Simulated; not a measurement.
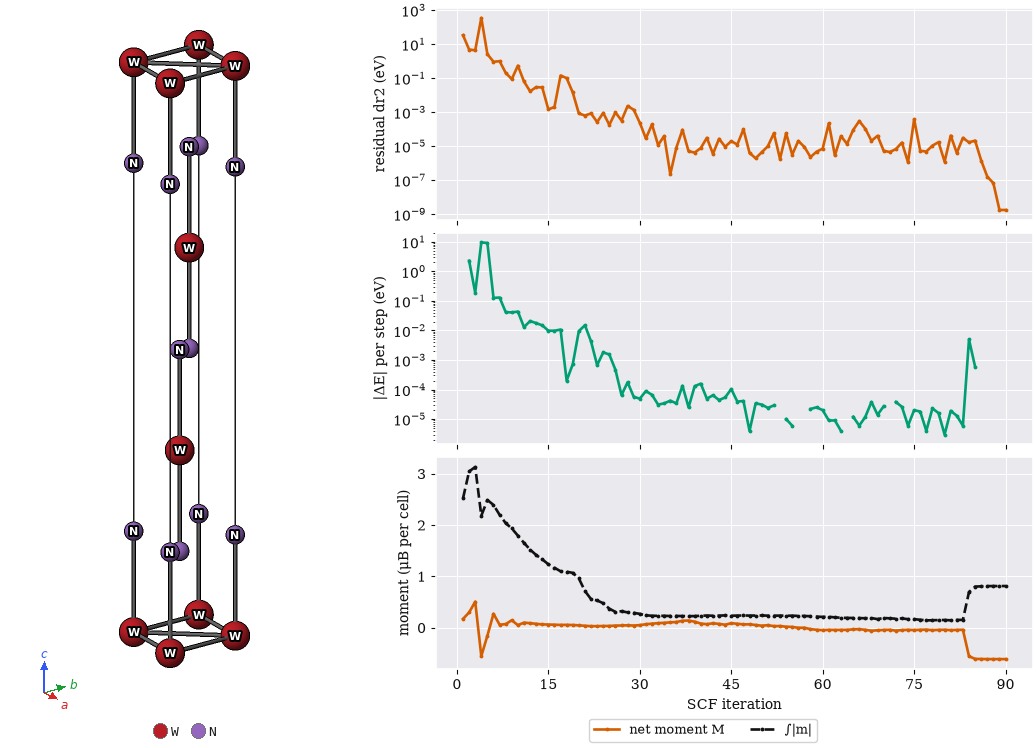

Beside the plot: the structure in its conventional cell.

The plot shows the SCF iterations of a calculation: density residual dr2, step-to-step change of the Harris–Foulkes energy, magnetic moments. Energy differences below 3 × 10⁻⁶ eV aren't drawn. dr2 is the charge part; the magnetisation has a residual of its own.

- system: WN2 (R-3m, 6 atoms in the cell)
- method: DFT, PBE+U, PAW, plane waves, scalar-relativistic; cutoff 420 eV, 6×6×6 k-mesh, Fermi–Dirac smearing of 0.05 eV, collinear spins, U = 1.3 eV on W d

### Did the calculation converge?

Converged, in 90 iterations. Up to iteration 83 density mixing fails to converge: the residual wanders between about 1.1 × 10⁻⁶ and 4 × 10⁻⁴ over the last 15 steps, with no lasting fall. After iteration 83 the program gave up density mixing and went on by direct minimisation of the free energy, which closed the SCF. The program keeps the magnetisation out of the quasi-Newton mixer until iteration 16 and then restarts the mixer with it.

### Read the residual at the first and at the last step drawn.

It starts near 30 and ends near 2 × 10⁻⁹ eV.

### What happens to the magnetisation?

The net moment goes from 0.2 to −0.6 μB per cell, with excursions between −0.6 and 0.5 on the way. ∫|m| ends at 0.8 μB.

The run behind this (6 atoms in its input) took 13 min on 2 threads of Arm Neoverse N1, with a peak memory of 1.5 GiB. Command: `dft run input.yaml --threads 2 --pin off --max-ram 5120MiB --backend cpu --events-out ev --progress --plain --runs-dir out`. The host was shared, and the program was a development build.
